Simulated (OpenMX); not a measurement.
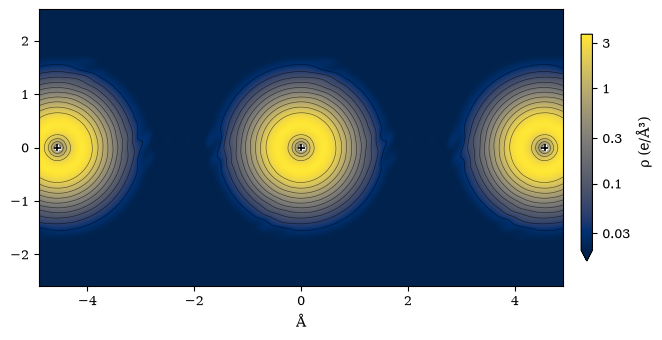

The valence charge density (pseudo) on a plane through atoms (crosses mark nuclei in the plane).

Theory: OpenMX Kohn-Sham DFT of a periodic cell, PBE, OpenMX 2013 PBE set (OpenMX 3.8.5).

Candidates:
A. AgI, a = 7.56 Å, b = 4.36 Å, c = 4.36 Å, α = 90.00°, β = 125.26°, γ = 90.00°. Space group Cm; a structure from a database of computed crystals, not necessarily the ambient phase; changed on purpose from its base cell (atoms moved at random by about 0.05 A).
B. SnSb, a = 7.46 Å, b = 4.31 Å, c = 4.35 Å, α = 90.00°, β = 124.83°, γ = 90.00°. Space group Cm; changed on purpose from its base cell (atoms moved at random by about 0.05 A); computed pressure about 4 GPa in this cell.
C. K, a = 4.56 Å, b = 4.68 Å, c = 4.70 Å, α = 110.21°, β = 108.97°, γ = 107.86°. Space group P-1; a structure from a database of computed crystals, not necessarily the ambient phase; changed on purpose from its base cell (cell strained at random at fixed volume).

Question: Which system is this?

Answer: Candidate C: K on the (011̄) plane of the conventional cell, which holds K. K–K (4.56 Å): ρ is about 0.02 e/Å³ halfway, with its minimum of 0.01 e/Å³ about 2.0 Å from K.

Timing: 3 timed runs behind this (PBE single point) needed 26 to 37 s of wall time each, on one thread of Arm Neoverse V1 or Arm Neoverse V2. Launch command of the longest: `openmx AgI.dat -nt 1 > AgI.std`. The hosts were shared with other jobs, which can slow a run.
